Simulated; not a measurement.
A structure file:

```yaml
crystal:
  lattice:
    - [3.96219, -2.28759, -3.25804]
    - [0.00000, 4.57512, -3.25800]
    - [3.96219, 2.28759, 3.25804]
  atoms:
    - { symbol: Al, position: [0.25000, 0.25000, 0.25000] }
    - { symbol: As, position: [0.49927, 0.49927, 0.00073] }
    - { symbol: Al, position: [0.75000, 0.25000, 0.75000] }
    - { symbol: As, position: [0.99927, 0.49927, 0.50073] }
    - { symbol: Al, position: [0.75000, 0.75000, 0.25000] }
    - { symbol: As, position: [0.99927, 0.99927, 0.00073] }
    - { symbol: Al, position: [0.25000, 0.75000, 0.75000] }
    - { symbol: As, position: [0.49927, 0.99927, 0.50073] }
```

**Give a crystallographic description of this input.**

Formula: AlAs. Strictly the space group is R3m (No. 160, within 0.01 Å). It is a distorted form of a face-centred cubic structure, space group F-43m (No. 216) within 0.25 Å: zinc blende (sphalerite type). Content of the cell: 4 Al, 4 As (Z = 4). The coordination shell of Al holds four As in a tetrahedral arrangement at 2.43 to 2.44 Å. Each As atom has four Al in a tetrahedral arrangement at 2.43 to 2.44 Å around it. The bonds build a three-dimensional framework.

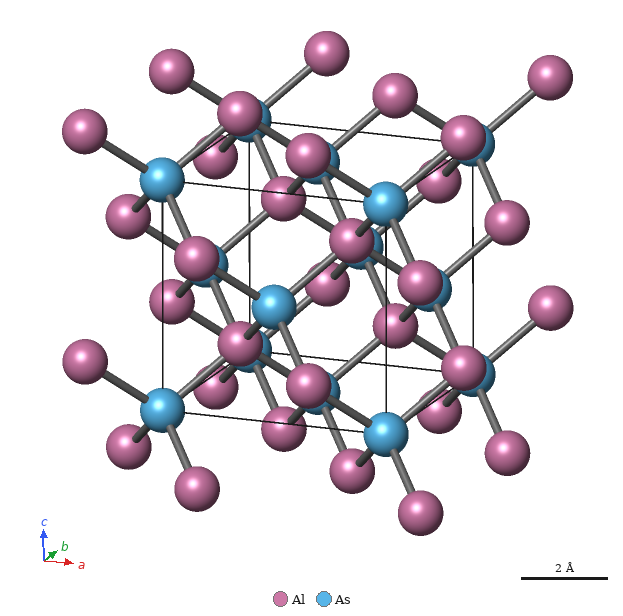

Structure drawing (ball-and-stick), viewed slightly off an axis. Lines trace the edges of the drawn cell (a repeat of the simulation cell). Atoms just outside the outline that bond to atoms inside are added. Colours: aluminium pink, arsenic blue.

The initial geometry was a structure listed in the Materials Project. The cell was then strained or its atoms displaced on purpose. A calculation with the program used it as input.

The LDA single point behind this (2 atoms in its input) took 8 s on 4 threads of Arm Neoverse V1, with a peak memory of 0.43 GiB. The command was `dft run input.yaml --threads 4 --pin off --max-ram 8192MiB --backend cpu --events-out ev --progress --plain --runs-dir out`. The host was shared, and the program was a development build.
